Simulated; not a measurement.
Single-point calculation of TaN (part 1 of 2)

The run: single-point calculation of TaN (P-62m, 6 atoms in the cell). Method and program: DFT PBEsol+U+J, scalar-relativistic, plane waves, PAW, U = 2 eV, J = 0.9 eV on Ta atom 1 d; U = 2 eV, J = 0.9 eV on Ta atom 2 d; U = 2 eV, J = 0.9 eV on Ta atom 3 d, spin-polarised.

The structure derives from an entry of the Crystallography Open Database. It belongs to a series of runs on one base structure; here: antiferromagnetic start, free. Figures and captions count atoms from 1; the log counts them from 0 in places.

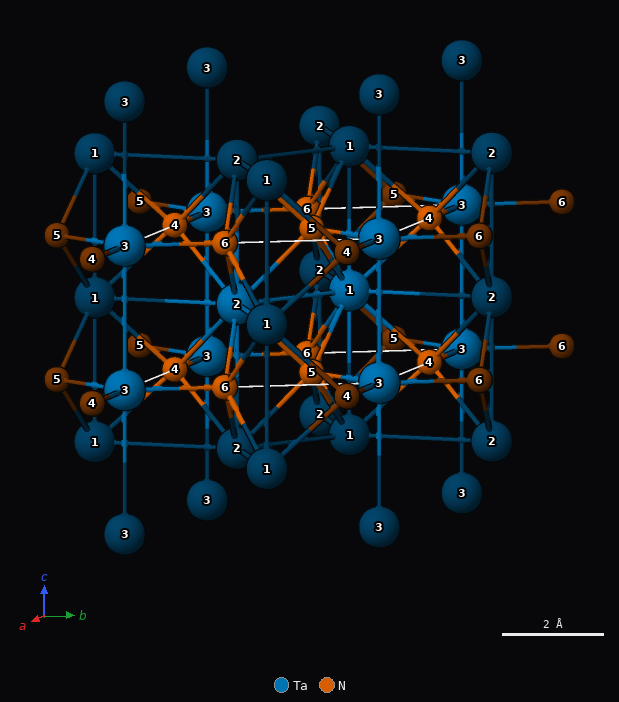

Fig. 1: The structure (ball-and-stick view of the cell of the calculation, seen slightly off an axis; neighbours outside the cell are drawn fainter; atoms are numbered from 1 in the order of the input).

### Key numbers

- outcome: converged
- space group (tolerance 0.01 Å): P-62m (189)
- electrons treated: 54
- free energy: −30559.1004 eV
- Fermi energy: 19.722 eV
- gap on the k-point mesh: none (metallic)
- net moment of the cell: 0.00 μB
- integrated absolute moment: 0.00 μB
- pressure: −2.81 GPa
- largest force (length of the vector): 0.015 eV/Å
- hardware: 4 threads of AMD EPYC (Zen 5), 64 GiB of memory available, shared host
- wall time: 4.9 s (CPU time 18 s)
- peak memory: 0.54 GiB

The program warns: starting moments were lost or changed; the typed occupations were not kept; the occupation matrices lower the symmetry. Spin–orbit coupling is left out, which matters for Ta.

### Input file
```yaml
crystal:
  lattice:
    - [5.19600015, 0.0, 0.0]
    - [-2.59800008, 4.49986813, 0.0]
    - [0.0, 0.0, 2.9109996]
  atoms:
    - { symbol: Ta, position: [0.3333333333, 0.6666666667, 0.5], spin: 2.0 }
    - { symbol: Ta, position: [0.6666666667, 0.3333333333, 0.5], spin: -2.0 }
    - { symbol: Ta, position: [0.0, 0.0, 0.0], spin: 2.0 }
    - { symbol: "N", position: [0.39285, 0.0, 0.0] }
    - { symbol: "N", position: [0.60715, 0.60715, 0.0] }
    - { symbol: "N", position: [0.0, 0.39285, 0.0] }
basis:
  ecutwfc: 420
  ecutrho_ratio: 4
kpoints:
  mp_grid: { grid: [4, 4, 6] }
hamiltonian:
  xc: pbesol
  hubbard:
    sites:
      - { site: 0, l: d, u: 2.0, j: 0.9, starting_ns: [{ spin: up, occupation_matrix: s0up }, { spin: down, occupation_matrix: s0down }] }
      - { site: 1, l: d, u: 2.0, j: 0.9, starting_ns: [{ spin: up, occupation_matrix: s1up }, { spin: down, occupation_matrix: s1down }] }
      - { site: 2, l: d, u: 2.0, j: 0.9, starting_ns: [{ spin: up, occupation_matrix: s2up }, { spin: down, occupation_matrix: s2down }] }
    occupation_matrices:
      s0up:
        matrix:
          - [0.97, 0.0, 0.0, 0.0, 0.0]
          - [0.0, 0.02, 0.0, 0.0, 0.0]
          - [0.0, 0.0, 0.02, 0.0, 0.0]
          - [0.0, 0.0, 0.0, 0.02, 0.0]
          - [0.0, 0.0, 0.0, 0.0, 0.97]
      s0down:
        matrix:
          - [0.02, 0.0, 0.0, 0.0, 0.0]
          - [0.0, 0.02, 0.0, 0.0, 0.0]
          - [0.0, 0.0, 0.02, 0.0, 0.0]
          - [0.0, 0.0, 0.0, 0.02, 0.0]
          - [0.0, 0.0, 0.0, 0.0, 0.02]
      s1up:
        matrix:
          - [0.02, 0.0, 0.0, 0.0, 0.0]
          - [0.0, 0.02, 0.0, 0.0, 0.0]
          - [0.0, 0.0, 0.02, 0.0, 0.0]
          - [0.0, 0.0, 0.0, 0.02, 0.0]
          - [0.0, 0.0, 0.0, 0.0, 0.02]
      s1down:
        matrix:
          - [0.97, 0.0, 0.0, 0.0, 0.0]
          - [0.0, 0.02, 0.0, 0.0, 0.0]
          - [0.0, 0.0, 0.02, 0.0, 0.0]
          - [0.0, 0.0, 0.0, 0.02, 0.0]
          - [0.0, 0.0, 0.0, 0.0, 0.97]
      s2up:
        matrix:
          - [0.97, 0.0, 0.0, 0.0, 0.0]
          - [0.0, 0.02, 0.0, 0.0, 0.0]
          - [0.0, 0.0, 0.97, 0.0, 0.0]
          - [0.0, 0.0, 0.0, 0.02, 0.0]
          - [0.0, 0.0, 0.0, 0.0, 0.02]
      s2down:
        matrix:
          - [0.02, 0.0, 0.0, 0.0, 0.0]
          - [0.0, 0.02, 0.0, 0.0, 0.0]
          - [0.0, 0.0, 0.02, 0.0, 0.0]
          - [0.0, 0.0, 0.0, 0.02, 0.0]
          - [0.0, 0.0, 0.0, 0.0, 0.02]
    ns_hold: { iters: 8 }
scf:
  occupations: { method: gaussian, width: 0.05 }
  lower_state_search: "off"
  max_iter: 150
output:
  forces: true
  stress: true
  eigenvalues: true
  populations: true
  hubbard: { sites: [{ site: 0, l: d }, { site: 1, l: d }, { site: 2, l: d }] }
  write_density: true
  write_potential: true
  elf: true
  volumetric_format: npy
magnetization:
  spin_polarized: true
```

Command:
```bash
dft run input.yaml --threads 4 --pin off --max-ram 6144MiB --backend cpu --events-out ev --progress --plain --runs-dir out
```

### The program's output
```
Warning: crystal.symmetry: narrowed to the stabiliser of the occupation matrices — unitary ops 6 → 2; lowered by the specified shells (site 0, l: d), (site 1, l: d), (site 2, l: d); largest admitted image defect 1.3e-15, smallest excluded 7.1e-1 — at a splitting's scale: the group the occupation matrices' own texture admits
Ta: projections on atomic orbitals take those of the free atom [Kr 4d10 4f14] 5s2 5p6 5d3 6s2, of charge +0.00 (hamiltonian.pseudopotentials.projection_atoms); the dataset's partial waves leave at most 6.0e-5 of an orbital's norm unspanned inside its sphere
N: projections on atomic orbitals take those of the free atom [He] 2s2 2p3, of charge +0.00 (hamiltonian.pseudopotentials.projection_atoms); the dataset's partial waves leave at most 9.3e-9 of an orbital's norm unspanned inside its sphere
Engine: dft, x86_64-unknown-linux-gnu
Pseudopotentials: kind: paw
Pseudopotential: Ta, paw, valence charge 13, recommended cutoff 420 eV (normal), Ta.paw
Pseudopotential: N, paw, valence charge 5, recommended cutoff 420 eV (normal), N.paw
Functional definition: PBEsol
  exchange = pbesol_x
  correlation = pbesol_c
Crystal: 6 atoms, lattice volume = 68.063 Å³
Basis set: ecut = 420 eV, 1287 PW (Γ), exchange–correlation on 72×72×40 points (8 copies of the dense FFT grid, shifted against one another)
Bands: 36, of which v1, the nominal top of the filled ones, is band 27 counted from 1 (26 counted from 0)
Symmetry: 2 space group operations
k-points: 40 of 96 (time reversal used)
Non-local potential: Ta, projectors of the file, l = 0: 3, l = 1: 2, l = 2: 2, l = 3: 1
Non-local potential: N, projectors of the file, l = 0: 2, l = 1: 2, l = 2: 1
PAW form: soft (Blöchl's): semilocal exchange-correlation on the pseudo side does not see the compensation charge
PAW frozen core: Ta, regenerated for the run's functional, and the local potential with it (the file was generated under x = pbe(κ = 0.804, μ = 0.2195149727645171), c = pbe(β = 0.06672455060314922))
PAW frozen core: N, regenerated for the run's functional, and the local potential with it (the file was generated under x = pbe(κ = 0.804, μ = 0.2195149727645171), c = pbe(β = 0.06672455060314922))
PAW one-centre angular grid: Ta, 590 points (default); XC on 64 Gauss nodes
PAW one-centre angular grid: N, 110 points (default); XC on 64 Gauss nodes
Initial density: superposition of atomic densities (chi_scale 0.1, normalization cell, long waves kept (reshape's long-wave potential 0.01 eV rms))
Starting moments: Σ|m| = 6 μB on 3 of 6 sites
Initial wavefunctions: pseudopotential atomic-orbital guess
Functional: x = pbesol(κ = 0.804, μ = 0.12345679012345678), c = pbesol(β = 0.046)
SCF iter   1: F=—  HF=-30556.117630 eV  |F-HF|=—  |Δ(HF+E_count)|=         —  Δρ=8.06e-2 (↑7.82e-2 ↓8.06e-2)  dr2=3.42e0  dr2_m=3.22e0  M=0.162 μB ∫|m|=1.450 μB  β_m=0.30  ethr=3.10e-3  ⟨swp⟩=6.0  Hψ=11941  notcnv=0
preconditioner: auto → Kerker (q_TF=auto, 2.625 Å⁻¹)  [metal: Δε(μ)=0.022 eV  Ē_g=10.691 eV  σ=0.050 eV  W_gap=0.25  n_scr=26 (ndim 8)  ℏωp=24.7 eV  f_vac=0.000  D(μ)=1.36/eV (n_scr^D=6)]
spin=Collinear: Kerker preconditioning applied to the charge; magnetization (m = ρ↑ − ρ↓) channel mixes plain (no charge-response kernel on spin).
SCF iter   2: F=—  HF=-30556.139070 eV  |F-HF|=—  |Δ(HF+E_count)|=   2.14e-2  Δρ=5.67e-2 (↑5.47e-2 ↓5.67e-2)  dr2=1.17e0  dr2_m=1.65e0  M=0.143 μB ∫|m|=1.334 μB  β_m=0.30  ethr=3.10e-3  ⟨swp⟩=2.0  Hψ=4018  notcnv=0  defer=243
SCF iter   3: F=—  HF=-30556.239497 eV  |F-HF|=—  |Δ(HF+E_count)|=   1.00e-1  Δρ=3.87e-2 (↑3.78e-2 ↓3.87e-2)  dr2=1.59e-1  dr2_m=8.36e-1  M=0.128 μB ∫|m|=1.253 μB  β_m=0.30  ethr=2.16e-3  ⟨swp⟩=2.1  Hψ=4251  notcnv=0  defer=250
SCF iter   4: F=—  HF=-30556.369952 eV  |F-HF|=—  |Δ(HF+E_count)|=   1.30e-1  Δρ=2.66e-2 (↑2.66e-2 ↓2.62e-2)  dr2=1.14e-2  dr2_m=4.32e-1  M=0.125 μB ∫|m|=1.177 μB  β_m=0.30  ethr=2.95e-4  ⟨swp⟩=2.5  Hψ=4277  notcnv=0  defer=213
SCF iter   5: F=—  HF=-30556.443263 eV  |F-HF|=—  |Δ(HF+E_count)|=   7.33e-2  Δρ=1.92e-2 (↑1.92e-2 ↓1.89e-2)  dr2=4.50e-3  dr2_m=2.26e-1  M=0.124 μB ∫|m|=1.116 μB  β_m=0.30  ethr=2.11e-5  ⟨swp⟩=2.0  Hψ=3630  notcnv=0  defer=213
SCF iter   6: F=—  HF=-30556.482510 eV  |F-HF|=—  |Δ(HF+E_count)|=   3.92e-2  Δρ=1.38e-2 (↑1.38e-2 ↓1.38e-2)  dr2=6.39e-4  dr2_m=1.19e-1  M=0.122 μB ∫|m|=1.070 μB  β_m=0.30  ethr=8.33e-6  ⟨swp⟩=2.3  Hψ=4017  notcnv=0  defer=213
SCF iter   7: F=—  HF=-30556.503887 eV  |F-HF|=—  |Δ(HF+E_count)|=   2.14e-2  Δρ=1.00e-2 (↑1.00e-2 ↓1.00e-2)  dr2=1.45e-4  dr2_m=6.26e-2  M=0.120 μB ∫|m|=1.036 μB  β_m=0.30  ethr=1.18e-6  ⟨swp⟩=2.4  Hψ=4829  notcnv=0  defer=213
Mixer restart at iter 7: flushing history
spin-set hold released at iteration 7 (site moments contracting): the magnetisation degrees of freedom join the quasi-Newton model from the next iteration; the mixer history was flushed
SCF iter   8: F=—  HF=-30556.515501 eV  |F-HF|=—  |Δ(HF+E_count)|=   1.16e-2  Δρ=7.31e-3 (↑7.27e-3 ↓7.31e-3)  dr2=1.02e-4  dr2_m=3.31e-2  M=0.117 μB ∫|m|=1.011 μB  β_m=0.65  ethr=2.69e-7  ⟨swp⟩=2.8  Hψ=5433  notcnv=0  defer=213
SCF iter   9: F=—  HF=-30556.529709 eV  |F-HF|=—  |Δ(HF+E_count)|=   1.42e-2  Δρ=3.89e-4 (↑3.69e-4 ↓3.89e-4)  dr2=1.29e-5  dr2_m=8.73e-5  M=0.109 μB ∫|m|=0.941 μB  β_m=0.65  ethr=1.88e-7  ⟨swp⟩=3.1  Hψ=5957  notcnv=0  defer=213
Mixer restart at iter 9: flushing history
SCF iter  10: F=—  HF=-30556.542216 eV  |F-HF|=—  |Δ(HF+E_count)|=         —  Δρ=4.04e-4 (↑3.71e-4 ↓4.04e-4)  dr2=1.75e-5  dr2_m=9.10e-5  M=0.109 μB ∫|m|=0.939 μB  β_m=0.65  ethr=2.38e-8  ⟨swp⟩=2.0  Hψ=3455  notcnv=0  defer=213
SCF iter  11: F=—  HF=-30558.519235 eV  |F-HF|=—  |Δ(HF+E_count)|=    1.98e0  Δρ=6.42e-3 (↑5.12e-3 ↓6.42e-3)  dr2=4.46e-2  dr2_m=1.45e-2  M=0.103 μB ∫|m|=0.585 μB  β_m=0.36  ethr=2.38e-8  ⟨swp⟩=5.3  Hψ=10372  notcnv=0  defer=211
SCF iter  12: F=—  HF=-30558.869650 eV  |F-HF|=—  |Δ(HF+E_count)|=   3.50e-1  Δρ=4.86e-3 (↑4.26e-3 ↓4.86e-3)  dr2=1.27e-2  dr2_m=1.09e-2  M=0.097 μB ∫|m|=0.420 μB  β_m=0.90  ethr=2.38e-8  ⟨swp⟩=4.1  Hψ=8929  notcnv=0  defer=204
SCF iter  13: F=—  HF=-30559.096922 eV  |F-HF|=—  |Δ(HF+E_count)|=   2.27e-1  Δρ=1.69e-3 (↑1.69e-3 ↓1.63e-3)  dr2=2.31e-3  dr2_m=1.23e-3  M=0.058 μB ∫|m|=0.102 μB  β_m=0.95  ethr=2.38e-8  ⟨swp⟩=5.2  Hψ=9871  notcnv=0  defer=197
SCF iter  14: F=—  HF=-30559.100101 eV  |F-HF|=—  |Δ(HF+E_count)|=   3.18e-3  Δρ=6.20e-4 (↑6.01e-4 ↓6.20e-4)  dr2=5.38e-4  dr2_m=1.05e-4  M=0.037 μB ∫|m|=0.045 μB  β_m=0.91  ethr=2.38e-8  ⟨swp⟩=3.7  Hψ=7581  notcnv=0  defer=202
SCF iter  15: F=—  HF=-30559.100282 eV  |F-HF|=—  |Δ(HF+E_count)|=   1.81e-4  Δρ=1.92e-4 (↑1.85e-4 ↓1.92e-4)  dr2=4.57e-6  dr2_m=2.05e-5  M=0.025 μB ∫|m|=0.027 μB  β_m=0.95  ethr=2.38e-8  ⟨swp⟩=3.0  Hψ=6007  notcnv=0  defer=202
SCF iter  16: F=—  HF=-30559.100358 eV  |F-HF|=—  |Δ(HF+E_count)|=   7.63e-5  Δρ=9.02e-5 (↑9.02e-5 ↓8.65e-5)  dr2=4.29e-7  dr2_m=4.80e-6  M=0.013 μB ∫|m|=0.014 μB  β_m=0.98  ethr=8.45e-9  ⟨swp⟩=2.9  Hψ=5089  notcnv=0  defer=202
SCF iter  17: F=—  HF=-30559.100380 eV  |F-HF|=—  |Δ(HF+E_count)|=   2.15e-5  Δρ=3.28e-5 (↑3.28e-5 ↓2.99e-5)  dr2=2.20e-7  dr2_m=5.66e-7  M=0.004 μB ∫|m|=0.004 μB  β_m=0.99  ethr=7.95e-10  ⟨swp⟩=3.0  Hψ=5712  notcnv=0  defer=202
SCF iter  18: F=—  HF=-30559.100382 eV  |F-HF|=—  |Δ(HF+E_count)|=   2.29e-6  Δρ=1.05e-5 (↑8.03e-6 ↓1.05e-5)  dr2=1.30e-7  dr2_m=2.50e-8  M=0.001 μB ∫|m|=0.001 μB  β_m=0.99  ethr=4.08e-10  ⟨swp⟩=3.0  Hψ=5307  notcnv=0  defer=202
iter 19 did not close the SCF: its close was put off for a magnetic moment that had not settled (scf_convergence_deferred on its scf_iter line)
SCF iter  19: F=-30559.100382 eV  HF=-30559.100382 eV  |F-HF|=2.62e-8  |Δ(HF+E_count)|=   5.83e-8  Δρ=4.52e-6 (↑4.52e-6 ↓3.74e-6)  dr2=3.52e-8  dr2_m=2.30e-9  M=0.000 μB ∫|m|=0.000 μB  β_m=0.90  ethr=1.85e-10  ⟨swp⟩=14.3  Hψ=17891  notcnv=0
iter 20 did not close the SCF: its close was put off for a magnetic moment that had not settled (scf_convergence_deferred on its scf_iter line)
SCF iter  20: F=-30559.100382 eV  HF=-30559.100382 eV  |F-HF|=2.15e-10  |Δ(HF+E_count)|=  3.86e-10  Δρ=7.96e-7 (↑7.96e-7 ↓7.37e-7)  dr2=6.14e-10  dr2_m=2.58e-10  M=0.000 μB ∫|m|=0.000 μB  β_m=0.95  ethr=6.52e-11  ⟨swp⟩=6.0  Hψ=15054  notcnv=0
SCF iter  21: F=-30559.100382 eV  HF=-30559.100382 eV  |F-HF|=3.27e-11  |Δ(HF+E_count)|=  8.77e-10  Δρ=2.29e-7 (↑2.19e-7 ↓2.29e-7)  dr2=4.50e-11  dr2_m=2.35e-11  M=0.000 μB ∫|m|=0.000 μB  ethr=1.14e-12  ⟨swp⟩=4.6  Hψ=13516  notcnv=0
WARN: the starting moments were not kept: the SCF closed with an absolute magnetisation of 1.2e-5 μB, where they sum to 6 μB in size (3 sites). That is at most 0.1 of that sum. Measured as dr2_m measures the in/out step, that magnetisation stands 1.4e-11 eV from none, at or under the dr2_threshold of 1.0e-7 eV: it is no larger than a step whose dr2_m would equal this threshold. The system may hold no moment; this SCF shows only that its start led to no more than that. To try another start: raise the starting moments (crystal.atoms[].spin, magnetization.per_species, magnetization.initial_magnetization, or on a non-collinear deck that types none of these the spinor_matrix: blocks that start its atoms; where the total moment is fixed, keep their sum and leave initial_magnetization as it is; typed ones take the place of any that the run laid by itself, positive ones on a crystal's lanthanoids without a Hubbard term where scf.initial_density.shell_occupations: [] is typed) or, if the notice of its spin-set hold's release reads "site moments contracting" or "site moments show no strong build", lengthen the hold (scf.mixing.spin_hold: { on: { confirm: 4 } }). Each may lead to a state that holds a moment. A second SCF, from the converged charge density, with the starting moments and any scf.initial_density.shell_occupations laid on it anew, would have followed, and was not run: the deck does not ask for one (magnetization.retry_lost_moments is false, the default). To let it run, set magnetization.retry_lost_moments: true and run the deck again, where that key's refused combinations let it; where memory then withholds it, that run's warning says so.
WARN: hamiltonian.hubbard: on 3 of 6 specified blocks the occupation matrix of this SCF's result fails the test of the specified filling. At site 0 ↑ (sites count from 0 in the list of atoms of the cell that this SCF solves) the least filled combination of the orbitals specified full has occupation 0.388, and the fullest combination of the orbitals specified empty has occupation 0.388; the filling counts as kept where the first is at least 0.75 and exceeds the second by more than 0.25. The same holds at site 1 ↓, site 2 ↑. The state of this SCF's result may not hold the specified filling, though these bounds can also misjudge a state that does. This warning does not say which state is lower in energy, or whether the specified filling is a self-consistent state at all; see hamiltonian.hubbard.sites[].starting_ns, Limitations, and scf.initial_density.shell_occupations in the input reference
SCF 1 converged in 21 iterations: F = -30559.100382 eV  dr2 = 4.50e-11
  greatest PAW one-centre occupation: 1.000 electrons in one spin orbital (limit 2), on the Ta atom at site 2 (counted from 0), in its partial waves of l = 0
```
